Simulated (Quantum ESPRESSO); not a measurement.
# HfO2 (P4_2/nmc) in Quantum ESPRESSO: equation of state, part 2 of 2

Quantum ESPRESSO 7.5. Earlier steps stand in the parts before.

### Step 6. Single point, PBE, 11.13 Å³/atom

Input file pw.in:

```
&CONTROL
  calculation = 'scf'
  prefix = 'pwscf'
  outdir = './tmp'
  pseudo_dir = './pseudo'
  tstress = .true.
  disk_io = 'nowf'
/
&SYSTEM
  ibrav = 0
  nat = 6
  ntyp = 2
  ecutwfc = 60
  ecutrho = 440
  nbnd = 33
  occupations = 'smearing'
  smearing = 'fd'
  degauss = 0.00367493
/
&ELECTRONS
  conv_thr = 1.2d-09
  electron_maxstep = 120
  mixing_beta = 0.5
/
ATOMIC_SPECIES
Hf   178.4900 Hf-sp.oncvpsp.upf
O     15.9990 O.pbe-n-kjpaw_psl.0.1.UPF
CELL_PARAMETERS angstrom
   3.5815830586    0.0000000000    0.0000000000
   0.0000000000    3.5815830586    0.0000000000
   0.0000000000    0.0000000000    5.2061129447
ATOMIC_POSITIONS crystal
Hf     0.0000000000    0.0000000000    0.0000000000
Hf     0.5000000000    0.5000000000    0.5000000000
O      0.0000000000    0.5000000000    0.1972078800
O      0.5000000000    0.0000000000    0.3027921200
O      0.5000000000    0.0000000000    0.8027921200
O      0.0000000000    0.5000000000    0.6972078800
K_POINTS automatic
8 8 5 0 0 0
```

Potentials or basis: SSSP 1.3 efficiency PBE.

Launch:

```console
$ OMP_NUM_THREADS=1 mpirun -n 2 pw.x -nk 2 -in pw.in > pw.out
```

pw.out:

```text
This program is part of the open-source Quantum ESPRESSO suite
     for quantum simulation of materials; please cite
         "P. Giannozzi et al., J. Phys.:Condens. Matter 21 395502 (2009);
         "P. Giannozzi et al., J. Phys.:Condens. Matter 29 465901 (2017);
         "P. Giannozzi et al., J. Chem. Phys. 152 154105 (2020);
     in publications or presentations arising from this work. More details at

     file O.pbe-n-kjpaw_psl.0.1.UPF: wavefunction(s)  2P renormalized
     Message from routine setup:
     using ibrav=0 with symmetry is DISCOURAGED, use correct ibrav instead
[... 6 lines left out ...]
     --------------------
     sticks:   dense  smooth     PW     G-vecs:    dense   smooth      PW
     Sum        1605     877    261                70253    28373    4583

     Using Slab Decomposition

     bravais-lattice index     =            0
     lattice parameter (alat)  =       6.7682  a.u.
     unit-cell volume          =     450.6717 (a.u.)^3
     number of atoms/cell      =            6
     number of atomic types    =            2
     number of electrons       =        48.00
     number of Kohn-Sham states=           33
     kinetic-energy cutoff     =      60.0000  Ry
     charge density cutoff     =     440.0000  Ry
     scf convergence threshold =      1.2E-09
     mixing beta               =       0.5000
     number of iterations used =            8  plain     mixing
     Exchange-correlation= SLA  PW   PBX  PBC
                           (   1   4   3   4   0   0   0)

     celldm(1)=   6.768211  celldm(2)=   0.000000  celldm(3)=   0.000000
     celldm(4)=   0.000000  celldm(5)=   0.000000  celldm(6)=   0.000000

     crystal axes: (cart. coord. in units of alat)
               a(1) = (   1.000000   0.000000   0.000000 )
               a(2) = (   0.000000   1.000000   0.000000 )
               a(3) = (   0.000000   0.000000   1.453579 )

     reciprocal axes: (cart. coord. in units 2 pi/alat)
               b(1) = (  1.000000  0.000000  0.000000 )
               b(2) = (  0.000000  1.000000  0.000000 )
               b(3) = (  0.000000  0.000000  0.687957 )

     PseudoPot. # 1 for Hf read from file:
     Hf-sp.oncvpsp.upf
     Pseudo is Norm-conserving + core correction, Zval = 12.0
     Generated using ONCVPSP code by D. R. Hamann
     Using radial grid of 1656 points,  8 beta functions with:
                l(1) =   0
                l(2) =   0
                l(3) =   1
                l(4) =   1
                l(5) =   2
                l(6) =   2
                l(7) =   3
                l(8) =   3

     PseudoPot. # 2 for O  read from file:
     O.pbe-n-kjpaw_psl.0.1.UPF
     Pseudo is Projector augmented-wave + core cor, Zval =  6.0
     Generated using "atomic" code by A. Dal Corso  v.5.0.99 svn rev. 10869
     Shape of augmentation charge: BESSEL
     Using radial grid of 1095 points,  4 beta functions with:
                l(1) =   0
                l(2) =   0
                l(3) =   1
                l(4) =   1
     Q(r) pseudized with 0 coefficients

     atomic species   valence    mass     pseudopotential
     Hf               12.00   178.49000     Hf( 1.00)
     O                 6.00    15.99900     O ( 1.00)

     16 Sym. Ops., with inversion, found ( 8 have fractional translation)

   Cartesian axes

     site n.     atom                  positions (alat units)
         1        Hf     tau(   1) = (   0.0000000   0.0000000   0.0000000  )
         2        Hf     tau(   2) = (   0.5000000   0.5000000   0.7267894  )
         3        O      tau(   3) = (   0.0000000   0.5000000   0.2866572  )
         4        O      tau(   4) = (   0.5000000   0.0000000   0.4401322  )
         5        O      tau(   5) = (   0.5000000   0.0000000   1.1669215  )
         6        O      tau(   6) = (   0.0000000   0.5000000   1.0134465  )

     number of k points=    45  Fermi-Dirac smearing, width (Ry)=  0.0037
                       cart. coord. in units 2pi/alat
        k(    1) = (   0.0000000   0.0000000   0.0000000), wk =   0.0062500
        k(    2) = (   0.0000000   0.0000000   0.1375914), wk =   0.0125000
        k(    3) = (   0.0000000   0.0000000   0.2751829), wk =   0.0125000
        k(    4) = (   0.0000000   0.1250000   0.0000000), wk =   0.0250000
        k(    5) = (   0.0000000   0.1250000   0.1375914), wk =   0.0500000
        k(    6) = (   0.0000000   0.1250000   0.2751829), wk =   0.0500000
[... 37 lines left out ...]
        k(   44) = (  -0.5000000  -0.5000000   0.1375914), wk =   0.0125000
        k(   45) = (  -0.5000000  -0.5000000   0.2751829), wk =   0.0125000

     Dense  grid:    70253 G-vectors     FFT dimensions: (  48,  48,  72)

     Smooth grid:    28373 G-vectors     FFT dimensions: (  36,  36,  50)

     Initial potential from superposition of free atoms

     starting charge      47.9963, renormalised to      48.0000
     Starting wfcs are   36 randomized atomic wfcs
     Checking if some PAW data can be deallocated...

     Self-consistent Calculation

     iteration #  1     ecut=    60.00 Ry     beta= 0.50
     Davidson diagonalization with overlap
     ethr =  1.00E-02,  avg # of iterations =  2.3

     total energy              =    -392.48394622 Ry
     estimated scf accuracy    <       2.09630134 Ry
[... 71 lines left out ...]
     iteration # 12     ecut=    60.00 Ry     beta= 0.50
     Davidson diagonalization with overlap
     ethr =  1.12E-11,  avg # of iterations =  2.3

     End of self-consistent calculation

          k = 0.0000 0.0000 0.0000 (  3541 PWs)   bands (ev):

   -49.0780 -49.0629 -18.0509 -17.7072 -17.7072 -17.6512 -17.6041 -17.6041
    -6.6880  -5.1130  -4.7890  -4.1613   6.0383   6.6108   6.7995   6.7995
     8.6676   8.6676   9.9736   9.9736  10.6083  11.1472  11.2092  11.2092
    15.9849  16.0071  17.1919  17.4189  17.6865  18.7384  20.2289  20.2289
    21.9788
[... 347 lines left out ...]
   -49.0605 -49.0605 -17.9672 -17.9672 -17.8806 -17.8806 -17.7475 -17.7475
    -4.8280  -4.8280  -4.7162  -4.7162   6.4613   6.4613   7.2886   7.2886
     9.0980   9.0980   9.7151   9.7151   9.8870   9.8870  11.2083  11.2083
    17.1924  17.1924  17.5091  17.5091  18.5283  18.5283  18.6584  18.6584
    20.4300

     the Fermi energy is    13.4717 ev

!    total energy              =    -393.26890157 Ry
     estimated scf accuracy    <          1.7E-10 Ry
     smearing contrib. (-TS)   =       0.00000000 Ry
     internal energy E=F+TS    =    -393.26890157 Ry

     The total energy is F=E-TS. E is the sum of the following terms:
     one-electron contribution =     -57.23917444 Ry
     hartree contribution      =      57.27580550 Ry
     xc contribution           =     -87.25374793 Ry
     ewald contribution        =    -268.01120030 Ry
     one-center paw contrib.   =     -38.04058440 Ry

     convergence has been achieved in  12 iterations

     Computing stress (Cartesian axis) and pressure

          total   stress  (Ry/bohr**3)                   (kbar)     P=       26.69
   0.00018195   0.00000000   0.00000000           26.77        0.00        0.00
   0.00000000   0.00018195   0.00000000            0.00       26.77        0.00
   0.00000000   0.00000000   0.00018049            0.00        0.00       26.55

=------------------------------------------------------------------------------=
   JOB DONE.
=------------------------------------------------------------------------------=
```

Run time: 30 s. Hardware: 2 MPI ranks of Intel Xeon 6975P-C (Granite Rapids), shared host; peak memory 0.34 GiB.

Results:

```yaml
Free_energy: -5350.6960 eV
Pressure: 2.7 GPa
Band_gap_on_the_k_mesh: 4.71 eV, indirect (least direct gap 4.78 eV)
```

Caveat: spin-orbit coupling is left out, which moves the levels of the heavy elements; an odd mesh through Γ misses points on the zone boundary, where band edges often lie.

### Step 7. Single point, PBE, 11.35 Å³/atom

pw.in, as its differences from that of step 6:

```diff
@@ -28,5 +28,5 @@
 CELL_PARAMETERS angstrom
-   3.5815830586    0.0000000000    0.0000000000
-   0.0000000000    3.5815830586    0.0000000000
-   0.0000000000    0.0000000000    5.2061129447
+   3.6048407432    0.0000000000    0.0000000000
+   0.0000000000    3.6048407432    0.0000000000
+   0.0000000000    0.0000000000    5.2399198202
 ATOMIC_POSITIONS crystal
```

Launch:

```console
$ OMP_NUM_THREADS=1 mpirun -n 2 pw.x -nk 2 -in pw.in > pw.out
```

Run time: 30 s. Hardware: 2 MPI ranks of Intel Xeon 6975P-C (Granite Rapids), shared host; peak memory 0.34 GiB.

Results (log left out):

```yaml
Free_energy: -5350.7016 eV
Pressure: -2.0 GPa
Band_gap_on_the_k_mesh: 4.63 eV, indirect (least direct gap 4.70 eV)
```

Caveat: spin-orbit coupling is left out, which moves the levels of the heavy elements; an odd mesh through Γ misses points on the zone boundary, where band edges often lie.

### Step 8. Single point, PBE, 11.57 Å³/atom

pw.in, as its differences from that of step 7:

```diff
@@ -28,5 +28,5 @@
 CELL_PARAMETERS angstrom
-   3.6048407432    0.0000000000    0.0000000000
-   0.0000000000    3.6048407432    0.0000000000
-   0.0000000000    0.0000000000    5.2399198202
+   3.6278021313    0.0000000000    0.0000000000
+   0.0000000000    3.6278021313    0.0000000000
+   0.0000000000    0.0000000000    5.2732960055
 ATOMIC_POSITIONS crystal
```

Launch:

```console
$ OMP_NUM_THREADS=1 mpirun -n 2 pw.x -nk 2 -in pw.in > pw.out
```

Wall time 30 s (2 MPI ranks of Intel Xeon 6975P-C (Granite Rapids), shared host); peak memory 0.34 GiB.

The run converged. Its results:

| Quantity | Value |
| --- | --- |
| Free energy | -5350.6706 eV |
| Pressure | -6.3 GPa |
| Band gap on the k mesh | 4.56 eV, indirect (least direct gap 4.62 eV) |

Caveat: spin-orbit coupling is left out, which moves the levels of the heavy elements; an odd mesh through Γ misses points on the zone boundary, where band edges often lie.

### Step 9. Equation of state, PBE

Potentials or basis: SSSP 1.3 efficiency PBE.

No new run: the results of the series are fitted here.

Results:

```yaml
Equilibrium_volume: 11.27 Å³/atom
Bulk_modulus_at_fixed_shape_and_positions: 239 GPa
Pressure_derivative_of_the_bulk_modulus: 4.2
```

Energy against volume, from the lowest point:
```csv
volume (Å³/atom),energy (meV/atom)
10.257,79.59
10.476,47.09
10.694,23.74
10.912,8.60
11.130,0.93
11.349,0.00
11.567,5.15
```

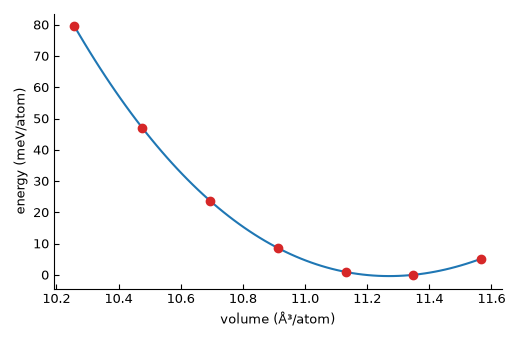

The points and the Birch-Murnaghan fit.

Caveat: the cell was scaled at fixed shape and fractional positions, which overstates the stiffness of a crystal with free parameters, most of all of layers and chains. Spin-orbit coupling is left out, which matters for the levels of Hf.
